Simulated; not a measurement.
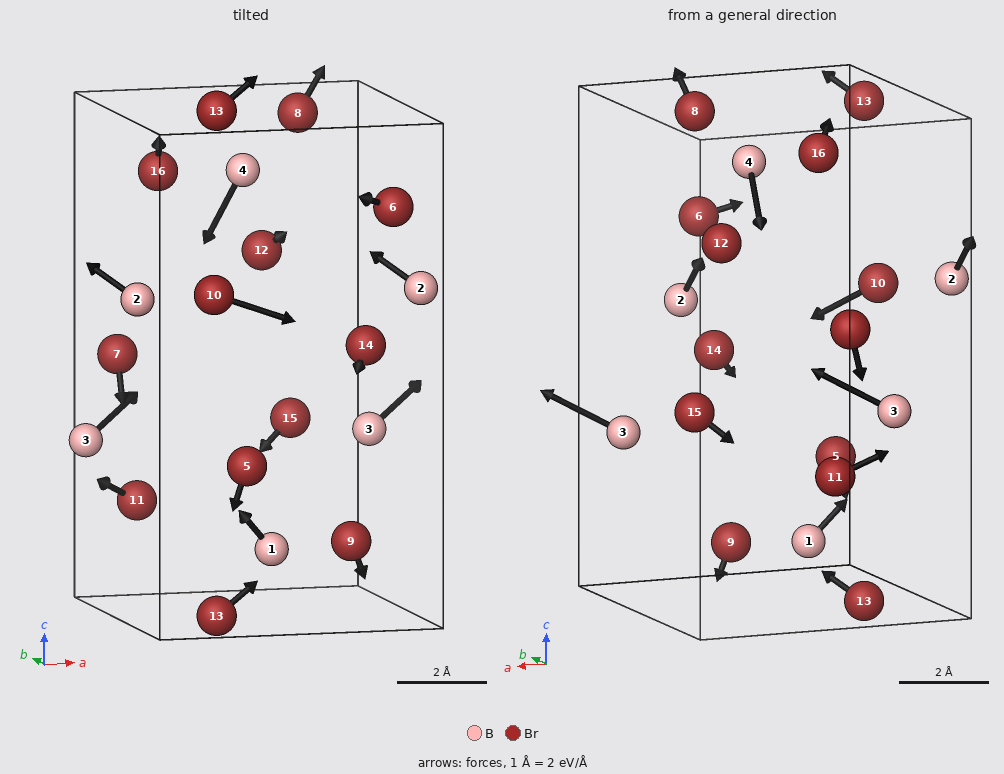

The figure gives a spheres-only picture of the atoms, viewed slightly off an axis and from a general direction. The outline marks the simulation cell. The arrows are the computed forces on the atoms.

System: BBr3. Electronic-structure method: DFT PBEsol, scalar-relativistic, plane waves, PAW. Parameters: a cutoff energy of 420 eV, k-grid 4×4×2, Fermi-Dirac smearing of 0.22 eV, no spin polarisation.

**Is the structure at a minimum of the energy?**

No. The atoms still feel forces of up to about 3.6 eV/Å, far above a usual threshold of 0.01 to 0.03 eV/Å.

It goes back to a structure as deposited in the Crystallography Open Database. Later steps of the study changed the cell or its atoms. A calculation with the program used it as input.

Timing: the PBEsol single point behind this (16 atoms in its input) took 22 s on 4 threads (processor not recorded). The program was a development build.
